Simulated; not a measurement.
ZrS (interface cell)

The calculation's input:

```
crystal:
  lattice:
    - [3.6971220906, 0.0, 0.0]
    - [0.0, 5.2285202023, 0.0]
    - [0.0, 0.0, 14.7884883625]
  atoms:
    - { symbol: Zr, position: [0.0, 0.0, 0.0] }
    - { symbol: Zr, position: [0.5, 0.5, 0.125] }
    - { symbol: S, position: [0.0, 0.5, 0.0] }
    - { symbol: S, position: [0.5, 0.0, 0.125] }
    - { symbol: Zr, position: [0.0, 0.0, 0.25] }
    - { symbol: Zr, position: [0.5, 0.5, 0.375] }
    - { symbol: S, position: [0.0, 0.5, 0.25] }
    - { symbol: S, position: [0.5, 0.0, 0.375] }
    - { symbol: S, position: [0.0, 0.0, 0.5] }
    - { symbol: S, position: [0.5, 0.5, 0.625] }
    - { symbol: Zr, position: [0.0, 0.5, 0.5] }
    - { symbol: Zr, position: [0.5, 0.0, 0.625] }
    - { symbol: S, position: [0.0, 0.0, 0.75] }
    - { symbol: S, position: [0.5, 0.5, 0.875] }
    - { symbol: Zr, position: [0.0, 0.5, 0.75] }
    - { symbol: Zr, position: [0.5, 0.0, 0.875] }
basis:
  ecutwfc: 420
kpoints:
  mp_grid: { grid: [10, 8, 3] }
hamiltonian:
  xc: pbe
scf:
  occupations: { method: gaussian, width: 0.1 }
output:
  forces: true
  stress: true
  eigenvalues: true
  populations: true
  write_density: true
  write_potential: true
  elf: true
  volumetric_format: npy
relax:
  adjacent_minimum: "off"
  f_tol: 0.02
  max_steps: 45
  cell: { fix: [a, b, alpha, beta, gamma], stress_tol: 0.1 }
```

Run with:

```sh
dft run input.yaml --threads 2 --pin off --max-ram 5120MiB --backend cpu --events-out ev --progress --plain --runs-dir out
```

The fields are those of the relaxed geometry.

Theory: DFT PBE, scalar-relativistic, plane waves, PAW.

Core electrons are frozen (PAW), and the valence fields are smoothed inside the atomic spheres.

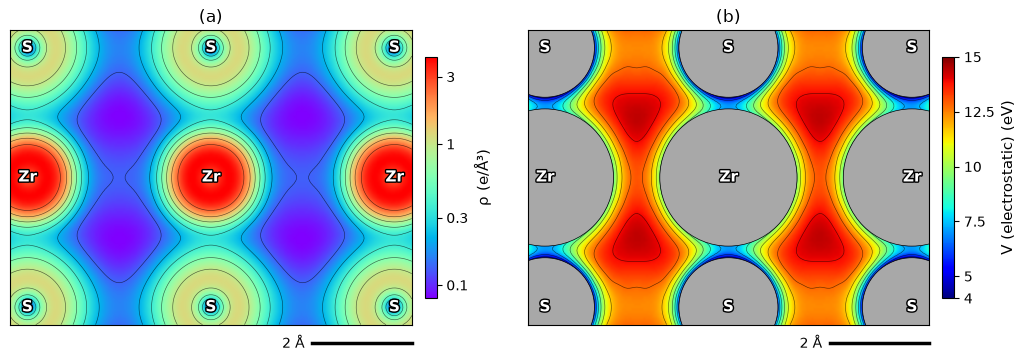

Figure 1. (a) valence electron density; (b) electrostatic potential (local pseudopotential plus Hartree) felt by an electron on the (001) plane of the calculation cell. Grey discs cover the atomic cores in the potential map.

Q: Describe what can be read from this map.

A: The plane passes through Zr and S nuclei.
Zr–S (2.62 Å): ρ at the midpoint is about 0.34 e/Å³.
Between the atoms the lowest density in this plane is 0.08 e/Å³.
Outside the cores the potential energy rises away from the atoms and is highest about 2.2 Å from the nearest atoms; its zero is arbitrary.

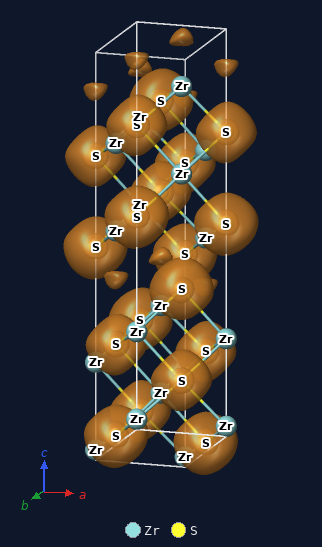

Figure 2. Isosurface of the electron localisation function at 0.65 (orange), seen at an oblique angle. Only the valence region is drawn (cores and ρ < 0.01 e/Å³ removed). Sticks mark near contacts.

Q: What do the ELF domains correspond to?

A: The surface consists of eight regions wrapped around S (the valence shell of each) and four pockets between the atoms, centred on no nucleus (multi-centre or interstitial), counted in one cell of 16 atoms. Any copies at cell faces, edges or corners count once. Profiles from the grid: Zr–S (2.52 Å): the ELF peaks at about 0.80 in the valence shell of S, 0.8 Å from its nucleus, and is about 0.30 at the midpoint; no localised pair shows between them. Zr–S (2.61 Å): the ELF peaks at about 0.80 in the valence shell of S, 0.8 Å from its nucleus, and is about 0.20 at the midpoint (no localised pair shows between them).

Q: Metal or insulator at this level of theory?

A: It has no gap at the Fermi level in this calculation.

A run of the PBE cell relaxation behind this (16 atoms in its input) took 6.3 min on 2 threads of Arm Neoverse V2, with a peak memory of 1.4 GiB. The host was shared with other jobs. The program was a development build.
